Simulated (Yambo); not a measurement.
System: zincblende BeSe, space group F-43m, 2 atoms in the primitive cell; cubic a = 5.070 Å. Starting point: PBEsol, PseudoDojo 0.4 SR PBEsol stringent, no spin polarisation, no spin-orbit coupling, 6×6×6 k mesh, 1442 eV cutoff, fixed occupations (Yambo 5.3.0). Many-body step: HF with cutoff of exchange and Vxc 106 Ry.

In PBEsol the smallest gap over these k points is 2.39 eV, with direct gaps of 4.55 eV at Γ and 5.22 eV at X.

**What does HF give?**

Over the k points that were corrected, the smallest gap goes from 2.39 eV in PBEsol (Γ to X) to 8.57 eV in HF (Γ to X), a change of +6.18 eV (+258 %). Counted from the valence top, the lowest empty level moves by +6.94 eV at Γ and +6.18 eV at X: a spread of 0.76 eV on a mean of 6.56 eV, so one scissor shift doesn't describe this level. Only two empty levels a point were corrected, so a higher one could drop under them. The top filled level also moves against the valence top, by −1.09 eV at X.

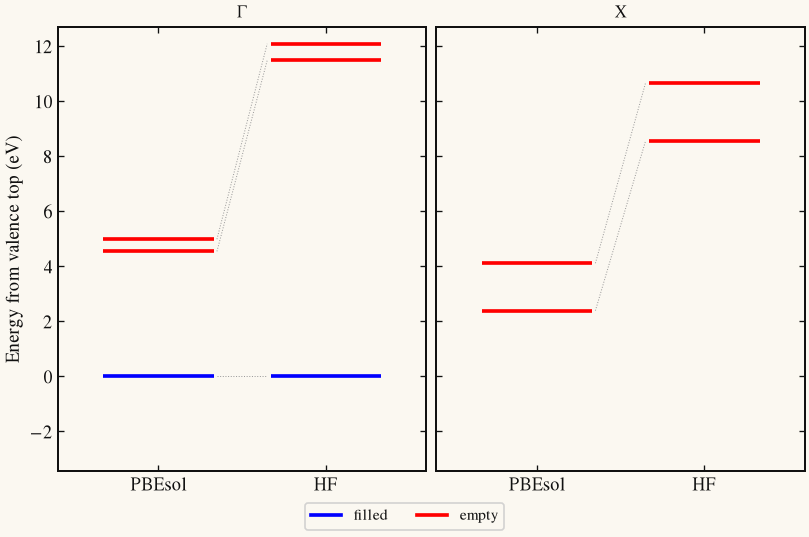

Levels at Γ and X in PBEsol and in HF, each set counted from its own valence top. Only the states that were corrected are drawn, so degenerate partners can be missing.

| k point | PBEsol direct gap (eV) | HF direct gap (eV) |
| --- | --- | --- |
| Γ | 4.55 | 11.49 |
| X | 5.22 | 12.49 |

Hartree-Fock has no screening and overstates gaps by far. Spin-orbit coupling is left out, which matters for Se. The k mesh is thin for exact exchange.

Timing: the Yambo run behind this (2 atoms in its input) took 5.1 s of wall time on one thread of Intel Xeon 6975P-C (Granite Rapids). The host was shared with other jobs, which can slow a run. The ground-state run before it isn't counted.
